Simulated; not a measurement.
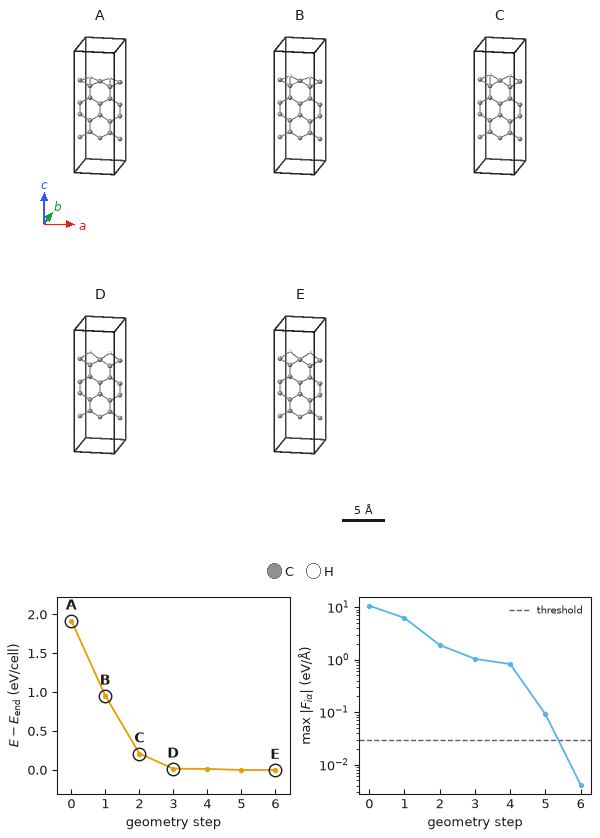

Frames of a constrained relaxation of a slab of composition HC₈ (cut from the P6/mmm phase), marked on the history of the run. A ball-and-stick model of the 2 repeat of the cell, with the vacuum cut short, seen slightly off an axis.

Case: H put at a top C site. The slab is the (1 0 0) face of C with H on it. 4 atoms are held fixed.

Computed with an electronic-structure code, DFT PBEsol, scalar-relativistic, plane waves, PAW. Set-up: plane-wave cutoff 420 eV; k-point mesh 12 × 4 × 1; occupations gaussian; smearing width 0.1 eV; no spin polarisation; dipole correction; atoms relaxed in a fixed cell; force threshold 0.03 eV/Å; at most 70 steps.

> Describe the path.

The atom that moves furthest is the H atom (0.58 Å). By element the largest moves are H 0.58 Å, C 0.09 Å. The cell doesn't change. Among the contacts that change: C–H 1.079 → 1.683 Å, C–H 1.313 → 1.552 Å, C–C 1.376 → 1.433 Å, C–C 1.472 → 1.440 Å. Near contacts open: C–H (1.08 → 1.68 Å). Among the angles between lasting bonds that change: C–C–C 126.6° → 118.2°, C–C–C 116.7° → 120.9°. Over 6 geometry steps the energy falls by 1.920 eV per cell of the calculation. Largest force component left free by the constraints: 11 eV/Å at the start, 0.0041 eV/Å at the end. From step 0 to 1: the H atom moves most (0.14 Å), energy −0.966 eV per cell of the calculation. From step 1 to 2: the H atom moves most (0.19 Å), energy −0.743 eV per cell of the calculation. From step 2 to 3: the H atom moves most (0.20 Å), energy −0.195 eV per cell of the calculation. From step 3 to 6: the H atom moves most (0.04 Å), energy −16.0 meV per cell of the calculation.

```
step  E − E(0), meV/atom  largest force component, eV/Å
   0                0.00                        10.6316
   1             -107.33                         6.2322
   2             -189.88                         1.8962
   3             -211.60                         1.0338
   4             -211.94                         0.8226
   5             -213.36                         0.0911
   6             -213.38                         0.0041
```

Limits of the set-up: the periodic images lie only 2.5 Å apart, so the values are limited by the cell's size.

Cost: the PBEsol relaxation behind this (9 atoms in its input) took 3.2 min of wall time on one thread of Intel Xeon Platinum 8488C (Sapphire Rapids), with a peak memory of 0.74 GiB. Command: `dft run input.yaml --threads 1 --pin off --max-ram 2560MiB --backend cpu --events-out ev --progress --plain --runs-dir out`. The host was shared, and the program was a development build.
